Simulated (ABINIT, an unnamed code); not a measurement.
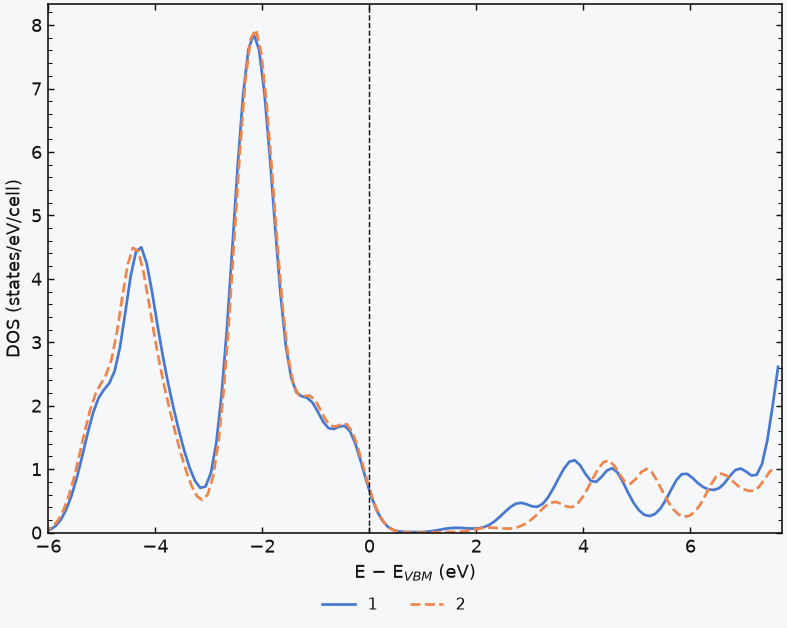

Total densities of states of rocksalt AgCl, space group Fm-3m (No. 225), 2 atoms in the primitive cell (cubic a = 5.470 Å), by two methods on the same cell. The DOS curves are built from the levels of the k mesh with Gaussians 0.55 eV wide, which also blur the band edges; ripples of that width can come from the mesh. Each is counted from its own valence-band top.

### Which curve is which? The methods: r2SCAN (ABINIT), PBEsol (unnamed code).

1 is PBEsol (unnamed code); 2 is r2SCAN (ABINIT). PBEsol (unnamed code) gives a gap of 0.72 eV and r2SCAN (ABINIT) gives a gap of 1.41 eV.

Settings. PBEsol (unnamed code): unnamed-code PAW, no spin polarisation, no spin-orbit coupling, 8×8×8 k mesh, 420 eV cutoff, Fermi-Dirac smearing of 0.05 eV (unnamed code). r2SCAN (ABINIT): JTH PAW PBE v2.0, no spin polarisation, no spin-orbit coupling, 8×8×8 k mesh, 816 eV cutoff, Fermi-Dirac smearing of 0.05 eV (ABINIT 10.8.3 (patched build)).

Gaps are the smallest over all k points computed. The two runs differ in program as well. The PAW data sets were made with another functional. LDA, GGA and most meta-GGA functionals understate gaps.

Wall times with 2 atoms in the input: PBEsol band structure in the unnamed code, 3.8 s on 2 threads of Intel Xeon Platinum 8259CL (Skylake/Cascade Lake). Time covers all that its run computed. The hosts were shared with other jobs. The unnamed code was a development build.
